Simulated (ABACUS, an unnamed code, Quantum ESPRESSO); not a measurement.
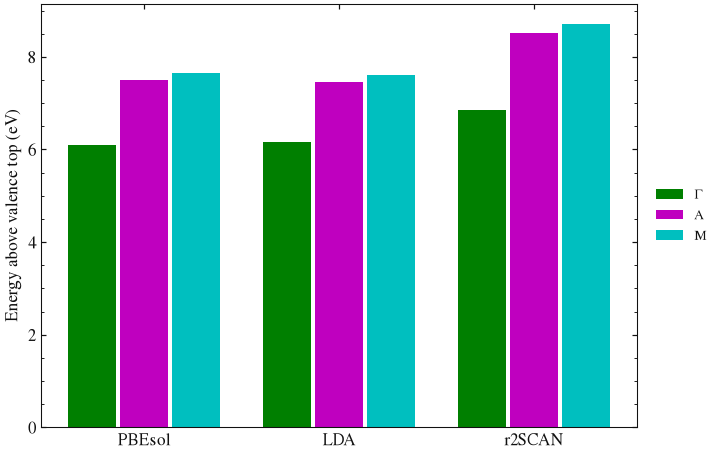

Lowest conduction level at each named k point, counted from the valence-band top at Γ, by several methods on one cell of rutile-type SiO₂, space group P4_2/mnm, 6 atoms in the cell; a = 4.147 Å, c = 2.639 Å (tetragonal axes). All runs are without spin-orbit coupling and carry no moments. The cell is at 14 GPa in PBEsol.

Question: How do the methods rank at Γ?

Answer: From low to high: PBEsol 6.09, LDA 6.16, r2SCAN 6.86 eV. Too close to rank are PBEsol against LDA (different programs, potentials and cutoffs).

Question: Do the methods agree on which of these conduction levels is lowest?

Answer: Yes: all put it at Γ.

| method | program | Γ (eV) | A (eV) | M (eV) |
| --- | --- | --- | --- | --- |
| PBEsol | unnamed-code LAPW | 6.09 | 7.50 | 7.66 |
| LDA | Quantum ESPRESSO | 6.16 | 7.46 | 7.61 |
| r2SCAN | ABACUS | 6.86 | 8.51 | 8.70 |

Settings. PBEsol: all-electron LAPW, 6×6×10 k mesh, Fermi-Dirac smearing of 0.05 eV (unnamed code). LDA: GBRV 1.5 LDA, 6×6×10 k mesh, 612 eV cutoff, Fermi-Dirac smearing of 0.05 eV (Quantum ESPRESSO 7.5). r2SCAN: SG15 ONCV 1.2 PBE, 4×4×6 k mesh, 1320 eV cutoff, Fermi-Dirac smearing of 0.05 eV (ABACUS 3.10.1).

The runs come from different programs and meshes, which adds differences of its own. LDA, GGA and most meta-GGA functionals understate gaps. The usual form of SiO2 is α-quartz. r2SCAN: the potentials were made for another functional.

Wall times with 6 atoms in the input: PBEsol single point in the unnamed code, 18 s on 4 threads of Arm Neoverse V1. The hosts were shared, so the times are rough. The unnamed code was a development build.
